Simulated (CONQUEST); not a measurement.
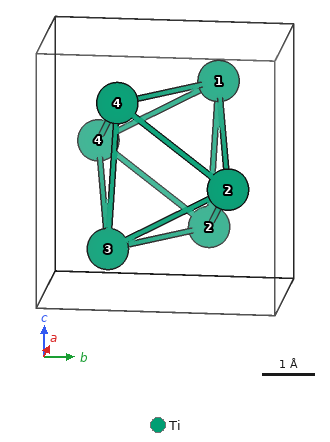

**Figure 1.** The structure (ball-and-stick view of the cell of the calculation, seen at an oblique angle; atoms are numbered from 1 in the order of the input). Near neighbours in the crystal (not all of them lie inside the picture): Ti has 12 Ti at 2.73 to 3.07 Å.

## Converge calculation, with input and output: Ti

System: Ti (4 atoms in the cell).
Method: Kohn-Sham DFT of a periodic cell, PBE, PseudoDojo NC PBE, no spin polarisation (CONQUEST 1.3).

The structure derives from an entry of the Crystallography Open Database. It belongs to a series of runs on one base structure; here: k_mesh = [8, 5, 5].

What the program printed:
```
Simulation cell dimensions:     5.5747 a0 x     8.8439 a0 x     9.6556 a0

      Atomic coordinates (a0)
         Atom         X         Y         Z  Species
            1    2.6704    6.4210    8.1470        1
            2    5.4578    6.4210    3.3191        1
            3    2.7852    2.3061    1.6158        1
            4    5.5726    2.3061    6.4436        1

         Monkhorst-Pack mesh:   8 x   5 x   5 gamma-centred
        This calculation includes non-local pseudopotentials,
         with a maximum core radius of      8.22691935

    Job title: Ti
    Job to be run: static calculation

    Ground state search:
      Support functions represented with PAO basis
      1:1 PAO to SF mapping
      Non-spin-polarised electrons
      Solving for the K matrix using diagonalisation
      Using Fermi-Dirac smearing

    Integration grid size:     32 x   60 x   60

    Integration grid spacing:  0.174 a0 x 0.147 a0 x 0.161 a0

    Number of species:  1
    --------------------------------------------------------
    |   #  mass (au)  Charge (e)  SF Rad (a0)  NSF  Label  |
    --------------------------------------------------------
    |   1     47.880      12.000        8.536   13  Ti     |
    --------------------------------------------------------
          SCF tolerance:                 0.00000100
          SCF iterations:               100

    The functional used will be GGA PBE96

           radial cut-off to be used is taken to be max PAO cut-off radius for this species:    8.226919

           greatest ang. mom. for making density from PAOs:  2
    Minimum blocs/proc is     1800. Maximum blocs/proc is     1800
    set_atom_dens: In set_atomic_density, electrons :      48.000000000000
 matrix_size & matrix_size_padH =           52          52

    Screened ion int: energy:    -183.004851124575 Ha

    new_SC_potl: Starting.  Tolerance:  0.10000E-05

    PulayMixSC: Starting Pulay mixing, A_up =  0.500 A_dn =  0.500
    PulayMixSC: Spin non-polarised calculation.
          Harris-Foulkes Energy            :      -237.373089816135916 Ha
          GroundState Energy (E-(1/2)TS)   :      -237.373525145433746 Ha
          Free Energy (E-TS)               :      -237.373960474731575 Ha
          DFT Total Energy                 :      -237.349442088447518 Ha
          Total number of electrons        :        47.999999999999730
    PulayMixSC: Pulay iteration     1 residual:              0.17882E-02
          Harris-Foulkes Energy            :      -237.360961062811981 Ha
          GroundState Energy (E-(1/2)TS)   :      -237.361462326503187 Ha
          Free Energy (E-TS)               :      -237.361963590194392 Ha
          DFT Total Energy                 :      -237.360470922718832 Ha
          Total number of electrons        :        48.000025330670340
    PulayMixSC: Pulay iteration     2 residual:              0.59387E-03
          Harris-Foulkes Energy            :      -237.360756636665712 Ha
          GroundState Energy (E-(1/2)TS)   :      -237.361268671317930 Ha
          Free Energy (E-TS)               :      -237.361780705970148 Ha
          DFT Total Energy                 :      -237.360653684530405 Ha
          Total number of electrons        :        48.000042336512067
    PulayMixSC: Pulay iteration     3 residual:              0.23817E-03
          Harris-Foulkes Energy            :      -237.360741238235903 Ha
          GroundState Energy (E-(1/2)TS)   :      -237.361252796652707 Ha
          Free Energy (E-TS)               :      -237.361764355069511 Ha
          DFT Total Energy                 :      -237.360661551503000 Ha
          Total number of electrons        :        48.000052965758520
    PulayMixSC: Pulay iteration     4 residual:              0.76367E-04
          Harris-Foulkes Energy            :      -237.360790689323551 Ha
          GroundState Energy (E-(1/2)TS)   :      -237.361302426788882 Ha
          Free Energy (E-TS)               :      -237.361814164254213 Ha
          DFT Total Energy                 :      -237.359661946919289 Ha
          Total number of electrons        :        48.000054966428436
    PulayMixSC: Pulay iteration     5 residual:              0.20278E-03
          Harris-Foulkes Energy            :      -237.360720403691857 Ha
          GroundState Energy (E-(1/2)TS)   :      -237.361232050367846 Ha
          Free Energy (E-TS)               :      -237.361743697043863 Ha
          DFT Total Energy                 :      -237.360711106335970 Ha
          Total number of electrons        :        48.000055014626433
    PulayMixSC: Pulay iteration     6 residual:              0.20075E-04
          Harris-Foulkes Energy            :      -237.360720068505941 Ha
          GroundState Energy (E-(1/2)TS)   :      -237.361231507255695 Ha
          Free Energy (E-TS)               :      -237.361742946005478 Ha
          DFT Total Energy                 :      -237.360720061809843 Ha
          Total number of electrons        :        48.000054983834502
    PulayMixSC: Pulay iteration     7 residual:              0.19227E-05
          Harris-Foulkes Energy            :      -237.360719815126401 Ha
          GroundState Energy (E-(1/2)TS)   :      -237.361231233071635 Ha
          Free Energy (E-TS)               :      -237.361742651016868 Ha
          DFT Total Energy                 :      -237.360719814406480 Ha
          Total number of electrons        :        48.000055107853989
    PulayMixSC: Pulay iteration     8 residual:              0.59700E-06
    PulayMixSC: Reached SCF tolerance of  0.59700E-06 after      8 iterations
      | Number of electrons      =        48.000055
      |* band energy as 2Tr[K.H] =       -59.530290386551130 Ha
      |  screened ion-ion energy =      -183.004851124575140 Ha
      |  Ha correction           =         1.080330904467168 Ha
      |  XC correction           =         4.094093984730538 Ha
      | GS Energy as E-(1/2)TS   =      -237.361231233071635 Ha
      | Free Energy as E-TS      =      -237.361742651016868 Ha
      |* Harris-Foulkes energy   =      -237.360719815126401 Ha
      |* DFT total energy        =      -237.360719814406480 Ha
      |  estimated accuracy      =        -0.000000000719922 Ha

    force: Forces on atoms (Ha/a0)
    force:  Atom   X              Y              Z
    force:     1   0.0016779122   0.0145438757  -0.0011853180
    force:     2   0.0016779122   0.0145438757  -0.0011853180
    force:     3  -0.0016365098  -0.0145940779   0.0012273038
    force:     4  -0.0016365098  -0.0145940779   0.0012273038

    force: Maximum force :        0.01459408(Ha/a0) on atom         3 in y direction
    force: Force Residual:        0.01471252 Ha/a0
    force: Total stress:         -3.50416524    -0.21144165    -0.89647651 GPa
                            -0.21144165    -6.06306729     0.18229185
                            -0.89647651     0.18229185    -5.29115930
    force: Average pressure:      4.95279728 GPa

    force: Finished force
    get_E_and_F: Change in energy during last step of electronic optimisation:  0.25338E-06

    BIBLIOGRAPHY: Please consider citing the following references in the conquest.bib file

    CONQUEST:         Bowler2002pt, Miyazaki2004, Nakata2020
    Basis:            Bowler2019
    DM:               Bowler:2006xr
    Pseudopotentials: Hamann2013, Bowler2019
    XC functional:    Perdew1996
```

File coords.dat:
```
    5.5746920676     0.0000000000     0.0000000000
    0.0000000000     8.8439182632     0.0000000000
    0.0000000000     0.0000000000     9.6556498971
4
  0.4790240000   0.7260360000   0.8437520000 1 T T T
  0.9790240000   0.7260360000   0.3437520000 1 T T T
  0.4996195000   0.2607540000   0.1673415000 1 T T T
  0.9996195000   0.2607540000   0.6673415000 1 T T T
```

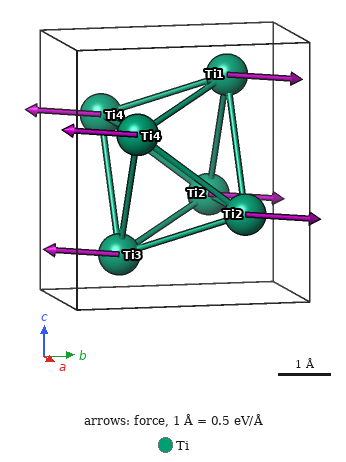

**Figure 2.** Forces on the atoms as pink arrows (ball-and-stick view of the cell of the calculation, seen slightly off an axis; atoms are numbered from 1 in the order of the input). The largest act on all 4 Ti atoms (0.76 eV/Å). The geometry is not a stationary point of this energy.

This output came from the following input.

The input:
```
IO.Title Ti
IO.Coordinates coords.dat
IO.FractionalAtomicCoords T
IO.Iprint 2
IO.Iprint_init 1
General.NumberOfSpecies 1
General.PseudopotentialType hamann
AtomMove.TypeOfRun static
AtomMove.FullStress T
Grid.GridCutoff 150
DM.SolutionMethod diagon
Diag.MPMesh T
Diag.GammaCentred T
Diag.MPMeshX 8
Diag.MPMeshY 5
Diag.MPMeshZ 5
Diag.kT 0.00183747
minE.SCTolerance 1e-6
SC.MaxIters 100
IO.AtomChargeOutput T
%block ChemicalSpeciesLabel
1 47.880 Ti
%endblock
```

Run as:
```bash
OMP_NUM_THREADS=1 Conquest
```

Key numbers:

| quantity | value |
| --- | --- |
| outcome | converged |
| space group (tolerance 0.01 Å) | P-1 (2) |
| electrons treated | 48 |
| free energy | −6458.9421 eV |
| Fermi energy of the self-consistent step | −7.266 eV |
| gap on the k-point mesh | none (metallic) |
| pressure | 4.95 GPa |
| largest force (length of the vector) | 0.758 eV/Å |
| hardware | 1 thread of Intel Xeon (Sapphire Rapids), 16 GiB of memory available, shared host |
| wall time | 72 s |
| peak memory | 1.2 GiB |

Notes:

Points of doubt noted for this run: small atomic basis.
